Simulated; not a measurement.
A periodic structure is given below.

```
CELL_PARAMETERS angstrom
6.83430 0.00000 0.00000
0.00000 6.83430 0.00000
0.00000 0.00000 6.83430
ATOMIC_POSITIONS crystal
Mg 0.25000 0.75000 0.75000
Mg 0.25000 0.25000 0.75000
Tl 0.00000 0.00000 0.00000
Mg 0.25000 0.25000 0.25000
Mg 0.25000 0.75000 0.25000
Tl 0.00000 0.50000 0.50000
Mg 0.75000 0.75000 0.25000
Mg 0.75000 0.25000 0.25000
Tl 0.50000 0.00000 0.50000
Mg 0.75000 0.25000 0.75000
Mg 0.75000 0.75000 0.75000
Tl 0.50000 0.50000 0.00000
```

Characterise the structure given above.

Answer. Composition: Mg$_{2}$Tl. The space group is Fm-3m (No. 225); the lattice is face-centred cubic. Type of structure: antifluorite. Cell content 8 Mg, 4 Tl; Z = 4. Around each Mg lie four Tl in a tetrahedral arrangement at 2.96 Å. Each Tl has eight Mg in a cubic arrangement at 2.96 Å. The bonds build a three-dimensional framework.

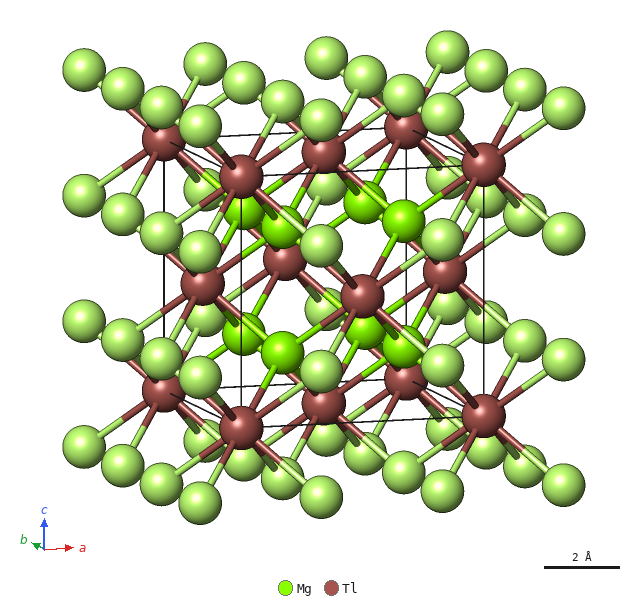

Ball-and-stick representation of a periodic structure, projected slightly off an axis. The frame is the conventional unit cell; atoms at its boundary are shown with their periodic copies. Outside the box, the atoms bonded to those within are drawn, in fainter colours. Colours: magnesium green, thallium brown.

The structure was taken from a structure as deposited in the Crystallography Open Database, with elements exchanged, so it need not be a known form of the compound. The geometry comes from a coarse first relaxation with the program, DFT PBE, scalar-relativistic, plane waves, PAW.

Timing: the PBE cell relaxation behind this (3 atoms in its input) took 3.3 s on one thread (processor not recorded). Command: `dft run input.yaml --threads 1 --pin off --max-ram 1331MiB --backend cpu --events-out ev --progress --plain --runs-dir out`. The program was a development build.
